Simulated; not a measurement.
**What a change does: single-point calculation on ZrO2**

System: ZrO2 (6 atoms in the cell).
Method of run A: DFT PBE, scalar-relativistic, plane waves, PAW, no spin polarisation.

The structure derives from an entry of the Crystallography Open Database. Text and figures count atoms from 1; the logs count them from 0 in places.

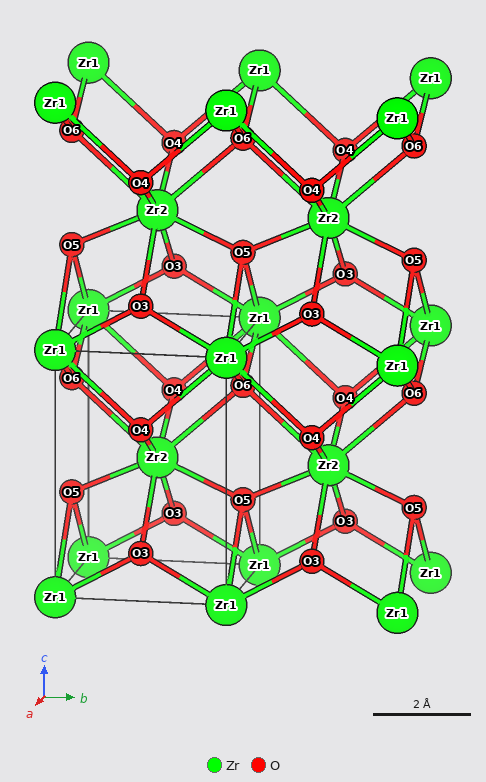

The structure as given in the input (ball-and-stick view of the cell of the calculation, repeated 1 × 2 × 2, seen slightly off an axis; atoms are numbered from 1 in the order of the input). An atom can appear more than once, as a periodic image.

## Input file, run A
```yaml
crystal:
  lattice:
    - [3.6210769967, 0.0, 0.0]
    - [0.0, 3.6210769967, 0.0]
    - [0.0, 0.0, 5.2825492043]
  atoms:
    - { symbol: Zr, position: [0.0, 0.0, 0.0] }
    - { symbol: Zr, position: [0.5, 0.5, 0.5] }
    - { symbol: O, position: [0.0, 0.5, 0.1928057823] }
    - { symbol: O, position: [0.0, 0.5, 0.6928057823] }
    - { symbol: O, position: [0.5, 0.0, 0.3450547264] }
    - { symbol: O, position: [0.5, 0.0, 0.8071942177] }
basis:
  ecutwfc: 420
  ecutrho_ratio: 4
kpoints:
  mp_grid: { grid: [8, 8, 6] }
hamiltonian:
  xc: pbe
scf:
  occupations: { method: gaussian, width: 0.05 }
output:
  forces: true
  stress: true
  eigenvalues: true
  write_density: true
  write_potential: true
  elf: true
  volumetric_format: npy
```

Command:
```bash
dft run input.yaml --threads 4 --pin off --max-ram 7168MiB --backend cpu --events-out ev --progress --plain --runs-dir out
```

Hardware: 4 threads of Arm Neoverse V2, 24 GiB of memory available, shared host.

## Output, shortened to warnings, some set-up lines, iterations and results (run A)
```
Basis set: ecut = 420 eV, 1345 PW (Γ), exchange–correlation on 50×50×72 points (8 copies of the dense FFT grid, shifted against one another)
Symmetry: 4 space group operations
k-points: 100 of 384 (time reversal used)
Initial density: superposition of atomic densities (neutral atoms: chi_scale 0, normalization atom), corrected by the library's trained network
[...]
SCF iter   1: F=—  HF=-10647.593271 eV  |F-HF|=—  |Δ(HF+E_count)|=         —  Δρ=3.43e-3  dr2=2.84e-3  ethr=1.77e-3  ⟨swp⟩=5.2  Hψ=12434  notcnv=0
SCF iter   2: F=—  HF=-10647.593108 eV  |F-HF|=—  |Δ(HF+E_count)|=   1.62e-4  Δρ=1.77e-3  dr2=6.14e-4  ethr=5.92e-6  ⟨swp⟩=2.0  Hψ=6073  notcnv=0  defer=1
SCF iter   3: F=—  HF=-10647.593386 eV  |F-HF|=—  |Δ(HF+E_count)|=   2.78e-4  Δρ=6.92e-4  dr2=1.90e-4  ethr=1.28e-6  ⟨swp⟩=2.0  Hψ=4352  notcnv=0  defer=1
SCF iter   4: F=—  HF=-10647.593428 eV  |F-HF|=—  |Δ(HF+E_count)|=   4.22e-5  Δρ=1.15e-4  dr2=5.31e-6  ethr=3.95e-7  ⟨swp⟩=2.0  Hψ=4291  notcnv=0  defer=1
SCF iter   5: F=—  HF=-10647.593373 eV  |F-HF|=—  |Δ(HF+E_count)|=   5.47e-5  Δρ=6.14e-5  dr2=2.23e-6  ethr=1.11e-8  ⟨swp⟩=2.0  Hψ=4723  notcnv=0  defer=1
SCF iter   6: F=—  HF=-10647.593373 eV  |F-HF|=—  |Δ(HF+E_count)|=   2.19e-7  Δρ=1.53e-5  dr2=1.27e-7  ethr=4.64e-9  ⟨swp⟩=2.0  Hψ=4349  notcnv=0  defer=1
SCF iter   7: F=-10647.593373 eV  HF=-10647.593373 eV  |F-HF|=1.21e-8  |Δ(HF+E_count)|=   8.18e-8  Δρ=4.58e-6  dr2=1.58e-8  ethr=2.08e-10  ⟨swp⟩=11.1  Hψ=18585  notcnv=0
SCF 1 converged in 7 iterations: F = -10647.593373 eV  dr2 = 1.58e-8
SCF converged after 7 iterations
Free energy (F): -10647.593373 eV
Harris-Foulkes:  -10647.593373 eV  (|F-HF|=1.21e-8)
Internal energy: -10647.593373 eV  (E = F + TS)
E sigma→0 (E₀):  -10647.593373 eV
Fermi energy:    12.779057 eV
--- Per-component energies (eV) ---
  E_band       = -163.361643
  E_kinetic    = 1374.838352
  E_local      = -2414.336306  (includes V_loc(G=0)·N_el)
  E_nonlocal   = 343.339856
  E_hartree    = 798.973167
  E_xc         = -623.403072
  E_vxc        = -764.908340  (∫ρ·V_xc dr)
  E_paw        = -6537.978108  (= ΣΔE_a)
  E_vpaw       = -300.253610  (= ΣTr[D̂ρ^β])
  E_aug_tail   = 0.009972  (compensation charges beyond the density's cutoff)
  E_ewald      = -3589.037235
  E_smearing   = -0.000000  (= −TS)
  E_closure    = 0.000000  (closes the sum)
  Σ components = -10647.593373   (vs F -10647.593373, Δ=0.00e0)
--- Forces (eV/Å), atoms counted from 1 ---
  atom   1  Zr     0.00000000     0.00000000    -0.47561582
  atom   2  Zr     0.00000000     0.00000000     1.41696338
  atom   3  O      0.00000000     0.00000000    -0.10743030
  atom   4  O      0.00000000     0.00000000     0.27231895
  atom   5  O      0.00000000     0.00000000    -2.56772550
  atom   6  O      0.00000000     0.00000000     1.46142934
  max |Σ_I F_I| component: 6.00e-5 eV/Å
--- Stress (GPa, compression-positive) ---
       -0.544048       0.000000       0.000000
        0.000000       6.949790       0.000000
        0.000000       0.000000       5.032857
  P = ⅓ Tr σ = 3.8129 GPa (38.129 kbar)
```

The input of run B differs as follows (lines with − go, lines with + come):
```diff
-    - { symbol: O, position: [0.5, 0.0, 0.3450547264] }
+    - { symbol: O, position: [0.5, 0.0, 0.3071942177] }
+  symmetry: { detect: false }
+  dispersion: d3bj
-  eigenvalues: true
```

What does this change do to the results?

The total energies belong to different models, so their difference says nothing on which is more stable or more accurate. The gap on the mesh goes from 3.95 to 4.04 eV. The pressure goes from 3.81 to −3.65 GPa. The largest force goes from 2.568 to 0.004 eV/Å. The SCF takes 6 iterations against 7. The irreducible k-points go from 100 to 196. On the same kind of shared host run B took about 1.9 times as long.

## Output, shortened to warnings, some set-up lines, iterations and results (run B)
```
Basis set: ecut = 420 eV, 1345 PW (Γ), exchange–correlation on 50×50×72 points (8 copies of the dense FFT grid, shifted against one another)
Symmetry: 1 space group operations
k-points: 196 of 384 (time reversal used)
Initial density: superposition of atomic densities (neutral atoms: chi_scale 0, normalization atom), corrected by the library's trained network
[...]
SCF iter   1: F=—  HF=-10649.371627 eV  |F-HF|=—  |Δ(HF+E_count)|=         —  Δρ=3.10e-3  dr2=1.53e-3  ethr=1.77e-3  ⟨swp⟩=4.9  Hψ=24250  notcnv=0
SCF iter   2: F=—  HF=-10649.371514 eV  |F-HF|=—  |Δ(HF+E_count)|=   1.12e-4  Δρ=1.60e-3  dr2=4.24e-4  ethr=3.19e-6  ⟨swp⟩=2.4  Hψ=11142  notcnv=0
SCF iter   3: F=—  HF=-10649.371799 eV  |F-HF|=—  |Δ(HF+E_count)|=   2.84e-4  Δρ=3.01e-4  dr2=3.93e-5  ethr=8.83e-7  ⟨swp⟩=2.0  Hψ=8663  notcnv=0
SCF iter   4: F=—  HF=-10649.371679 eV  |F-HF|=—  |Δ(HF+E_count)|=   1.20e-4  Δρ=8.75e-5  dr2=3.85e-6  ethr=8.19e-8  ⟨swp⟩=2.0  Hψ=8624  notcnv=0
SCF iter   5: F=—  HF=-10649.371681 eV  |F-HF|=—  |Δ(HF+E_count)|=   2.53e-6  Δρ=2.05e-5  dr2=2.07e-7  ethr=8.02e-9  ⟨swp⟩=2.0  Hψ=7954  notcnv=0
SCF iter   6: F=-10649.371682 eV  HF=-10649.371682 eV  |F-HF|=2.66e-8  |Δ(HF+E_count)|=   2.27e-7  Δρ=7.99e-6  dr2=3.25e-8  ethr=2.08e-10  ⟨swp⟩=11.0  Hψ=37351  notcnv=0
SCF 1 converged in 6 iterations: F = -10649.371682 eV  dr2 = 3.25e-8
SCF converged after 6 iterations
Free energy (F): -10649.371682 eV
Harris-Foulkes:  -10649.371682 eV  (|F-HF|=2.66e-8)
Internal energy: -10649.371682 eV  (E = F + TS)
E sigma→0 (E₀):  -10649.371682 eV
Fermi energy:    12.746867 eV
--- Per-component energies (eV) ---
  E_band       = -162.786263
  E_kinetic    = 1372.362175
  E_local      = -2392.084089  (includes V_loc(G=0)·N_el)
  E_nonlocal   = 343.008428
  E_hartree    = 789.052897
  E_xc         = -622.937374
  E_vxc        = -764.291798  (∫ρ·V_xc dr)
  E_paw        = -6537.663470  (= ΣΔE_a)
  E_vpaw       = -299.900042  (= ΣTr[D̂ρ^β])
  E_aug_tail   = 0.010040  (compensation charges beyond the density's cutoff)
  E_ewald      = -3599.595534
  E_disp       = -1.524755  (pairwise vdW)
  E_smearing   = -0.000000  (= −TS)
  E_closure    = 0.000000  (closes the sum)
  Σ components = -10649.371682   (vs F -10649.371682, Δ=0.00e0)
--- Forces (eV/Å), atoms counted from 1 ---
  atom   1  Zr     0.00000089     0.00000190    -0.00000483
  atom   2  Zr     0.00000026     0.00000002     0.00000614
  atom   3  O     -0.00000024    -0.00000008    -0.00422349
  atom   4  O      0.00000066    -0.00000039    -0.00421960
  atom   5  O      0.00000029    -0.00000027     0.00421994
  atom   6  O     -0.00000051     0.00000032     0.00422308
  max |Σ_I F_I| component: 1.50e-6 eV/Å
--- Stress (GPa, compression-positive) ---
       -3.670690      -0.000001       0.000003
       -0.000001      -3.670677       0.000001
        0.000003       0.000001      -3.616241
  P = ⅓ Tr σ = -3.6525 GPa (-36.525 kbar)
```

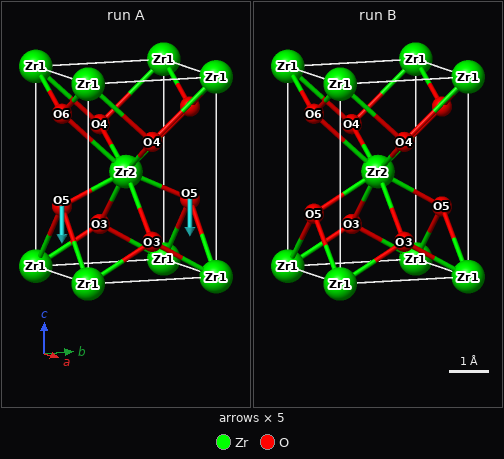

The two input geometries at one scale (ball-and-stick view of the cell of the calculation, seen slightly off an axis). The teal arrows on the first give the shifts of the atoms relative to the cell, magnified 5 times. The largest move is that of O5, 0.20 Å. Zr stays in place. The cell doesn't change. Among the contacts that change: Zr1–O5 2.569 → 2.431 Å, Zr2–O5 1.987 → 2.077 Å.

## The two runs side by side

| quantity | run A | run B |
| --- | --- | --- |
| outcome | converged | converged |
| free energy per atom (eV) | −1774.5989 | −1774.8953 |
| gap on the mesh (eV) | 3.95 | 4.04 |
| pressure (GPa) | 3.81 | −3.65 |
| largest force (eV/Å) | 2.568 | 0.004 |
| SCF iterations | 7 | 6 |
| irreducible k-points | 100 | 196 |
| plane waves at Γ | 1345 | 1345 |
| wall time (shared host) | 5.5 s | 11 s |
